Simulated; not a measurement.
## A series of single points on SiC

System: SiC (C222₁, 4 atoms in the cell).
Method: DFT r2SCAN, scalar-relativistic, plane waves, PAW, no spin polarisation.

The 8 runs differ only in the geometry, by a shift of atoms along one path in a fixed cell. The shift s is measured from run 5: Si1 moves along the Cartesian direction (0.00, −1.00, 0.00), and Si2, C3 and C4 with it in fixed proportion. The structure derives from an entry of the Crystallography Open Database.

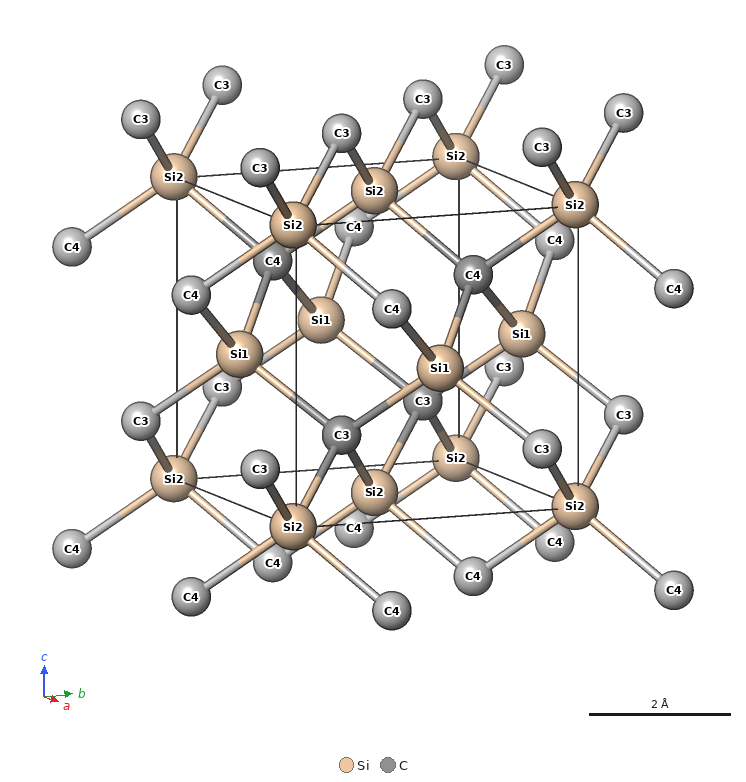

Figure 1. The structure of run 5 (ball-and-stick view of the cell 2 times as large as that of the calculation, set on its symmetry axes, seen slightly off an axis; neighbours outside the cell are drawn fainter; atoms are numbered from 1 in the order of the input). An atom can appear more than once, as a periodic image.

**Input of run 5**
```yaml
crystal:
  lattice:
    - [0.0, -2.1781449855, -2.1781449855]
    - [0.0, 2.1781449855, -2.1781449855]
    - [4.3562899711, 0.0, 0.0]
  atoms:
    - { symbol: Si, position: [0.5258247272, 0.4741752728, 0.5] }
    - { symbol: Si, position: [-0.0258247272, 0.0258247272, 0.0] }
    - { symbol: C, position: [0.0163766524, 0.5163766524, 0.25] }
    - { symbol: C, position: [0.4836233476, -0.0163766524, 0.75] }
basis:
  ecutwfc: 500
kpoints:
  mp_grid: { grid: [10, 10, 6] }
hamiltonian:
  xc: r2scan
scf:
  occupations: { method: gaussian, width: 0.05 }
output:
  forces: true
  stress: true
  eigenvalues: true
```

Command:
```bash
dft run input.yaml --threads 2 --pin off --max-ram 5120MiB --backend cpu --events-out ev --progress --plain --runs-dir out
```

Run 6 differs from it as follows:
```diff
-    - { symbol: Si, position: [0.5258247272, 0.4741752728, 0.5] }
-    - { symbol: Si, position: [-0.0258247272, 0.0258247272, 0.0] }
-    - { symbol: C, position: [0.0163766524, 0.5163766524, 0.25] }
-    - { symbol: C, position: [0.4836233476, -0.0163766524, 0.75] }
+    - { symbol: Si, position: [0.543041212, 0.456958788, 0.5] }
+    - { symbol: Si, position: [-0.043041212, 0.043041212, 0.0] }
+    - { symbol: C, position: [0.0272944207, 0.5272944207, 0.25] }
+    - { symbol: C, position: [0.4727055793, -0.0272944207, 0.75] }
```

**Results, with one run withheld**

```csv
run,shift s of Si1 (Å),"free energy per atom, from the lowest run given (meV)",pressure (GPa),gap on the mesh (eV),force along the path (eV/Å)
1,−0.4125,369.85,−1.18,0.94,9.638
2,−0.2625,90.47,−0.37,1.51,5.106
3,−0.0750,0.00,−0.02,1.70,−1.296
4,−0.0375,18.20,−0.09,1.66,−2.585
5,0.0000,48.42,−0.21,1.60,−3.858
6,0.0750,?,?,?,?
7,0.1125,208.83,−0.76,1.27,−7.489
8,0.1500,284.30,−0.97,1.12,−8.599
```

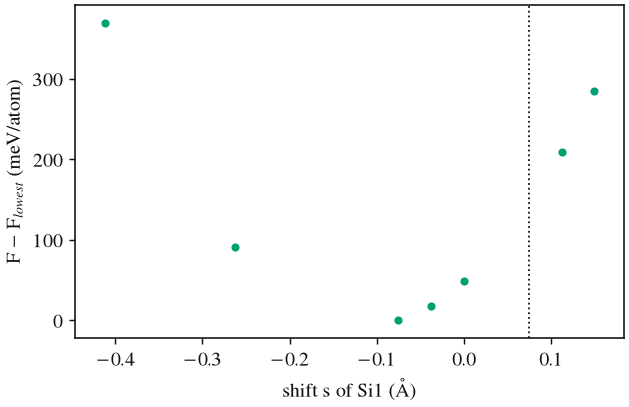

Figure 2. Free energy per atom of the runs given; the dotted line marks run 6.

Estimate the energy of run 6 from the others.

A cubic polynomial in the coordinate, fitted to the 7 runs given, misses them by at most 1.08 meV per atom. With x = s + 0.0750, it reads F = 0.95194 + 308.69 x + 4206.8 x² + 154.92 x³ (meV per atom). At run 6 it gives 142.43 meV per atom, and the run itself gives 144.06. The slope of the fit gives a force −dF/ds of −6.325 eV/Å along the path (summed over the atoms that move), and the printed forces give −6.320 eV/Å. The fit has its minimum at s = −0.1118 Å. The fit misses that run by 1.63 meV per atom. The gap on the mesh lies between 0.94 eV (run 1) and 1.70 eV (run 3); run 6 has 1.40 eV. These are gaps of this functional on this mesh, which can miss the band edges; they aren't the measured gap.

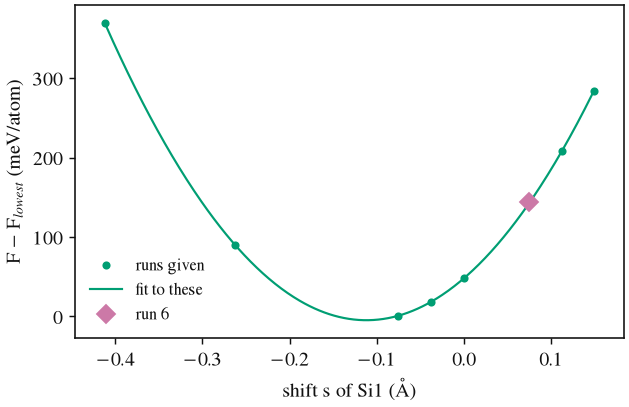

Figure 3. The fit and the withheld run.

**Output, shortened to warnings, some set-up lines, iterations and results (run 6)**
```
Basis set: ecut = 500 eV, 1055 PW (Γ), exchange–correlation on 96×96×128 points (64 copies of the dense FFT grid, shifted against one another)
Symmetry: 4 space group operations
k-points: 124 of 600 (time reversal used)
Initial density: superposition of atomic densities (neutral atoms: chi_scale 0, normalization atom), corrected by the library's trained network
[...]
SCF iter   1: F=—  HF=-1781.978537 eV  |F-HF|=—  |Δ(HF+E_count)|=         —  Δρ=6.36e-3  dr2=1.17e-2  dr2_τ=3.69e-1  ethr=1.77e-3  ⟨swp⟩=5.5  Hψ=10226  notcnv=0
SCF iter   2: F=—  HF=-1782.067209 eV  |F-HF|=—  |Δ(HF+E_count)|=   8.87e-2  Δρ=4.21e-3  dr2=3.74e-3  dr2_τ=8.50e-5  ethr=7.33e-5  ⟨swp⟩=2.0  Hψ=3968  notcnv=0
SCF iter   3: F=—  HF=-1782.067424 eV  |F-HF|=—  |Δ(HF+E_count)|=   2.15e-4  Δρ=5.92e-4  dr2=1.48e-4  dr2_τ=1.82e-5  ethr=2.34e-5  ⟨swp⟩=2.0  Hψ=2484  notcnv=0
SCF iter   4: F=—  HF=-1782.067417 eV  |F-HF|=—  |Δ(HF+E_count)|=   6.59e-6  Δρ=1.33e-4  dr2=4.21e-6  dr2_τ=4.81e-7  ethr=9.26e-7  ⟨swp⟩=2.3  Hψ=2320  notcnv=0
SCF iter   5: F=—  HF=-1782.067418 eV  |F-HF|=—  |Δ(HF+E_count)|=   7.70e-7  Δρ=3.06e-5  dr2=1.42e-7  dr2_τ=7.07e-9  ethr=2.63e-8  ⟨swp⟩=2.3  Hψ=2353  notcnv=0
SCF iter   6: F=-1782.067418 eV  HF=-1782.067418 eV  |F-HF|=3.83e-9  |Δ(HF+E_count)|=   1.26e-7  Δρ=7.14e-6  dr2=1.37e-8  dr2_τ=2.58e-10  ethr=6.25e-10  ⟨swp⟩=5.6  Hψ=7461  …
SCF 1 converged in 6 iterations: F = -1782.067418 eV  dr2 = 1.37e-8
SCF converged after 6 iterations
Free energy (F): -1782.067418 eV
Harris-Foulkes:  -1782.067418 eV  (|F-HF|=3.83e-9)
Internal energy: -1782.067418 eV  (E = F + TS)
E sigma→0 (E₀):  -1782.067418 eV
Fermi energy:    10.188789 eV
--- Per-component energies (eV) ---
  E_band       = 51.982952
  E_kinetic    = 270.870411
  E_local      = -202.285503  (includes V_loc(G=0)·N_el)
  E_nonlocal   = 100.700175
  E_hartree    = 63.199820
  E_xc         = -202.342332
  E_vxc        = -236.792105  (∫ρ·V_xc dr)
  E_paw        = -1240.395739  (= ΣΔE_a)
  E_vpaw       = -18.050323  (= ΣTr[D̂ρ^β])
  E_aug_tail   = 0.000016  (compensation charges beyond the density's cutoff)
  E_vtau       = 11.139561  (kinetic-family band-sum trace: ∫τ·v_τ [+ j·A + Jᵃ·Aᵃ] dr)
  E_ewald      = -571.611854
  E_core_change = -0.202413  (= ΣΔE_core)
  E_smearing   = -0.000000  (= −TS)
  E_closure    = -0.000000  (closes the sum)
  Σ components = -1782.067418   (vs F -1782.067418, Δ=0.00e0)
--- Forces (eV/Å), atoms counted from 1 ---
  atom   1  Si     0.00000000     2.67008383    -0.00000000
  atom   2  Si     0.00000000    -2.67008383    -0.00000000
  atom   3  C     -0.00000000     0.00000000     0.77281222
  atom   4  C      0.00000000     0.00000000    -0.77281222
  max |Σ_I F_I| component: 4.44e-16 eV/Å
--- Stress (GPa, compression-positive) ---
        2.039952       0.000000      -0.000000
        0.000000      -2.830633      -0.000000
       -0.000000      -0.000000      -0.877207
  P = ⅓ Tr σ = -0.5560 GPa (-5.560 kbar)
```

Time and hardware: 7 timed runs behind this (r2SCAN single point; inputs of 4 atoms) took 6.2 to 7.3 s of wall time each (median 6.4 s), on 2 threads of Arm Neoverse V2. The hosts were shared, so the times are rough. The program was a development build.
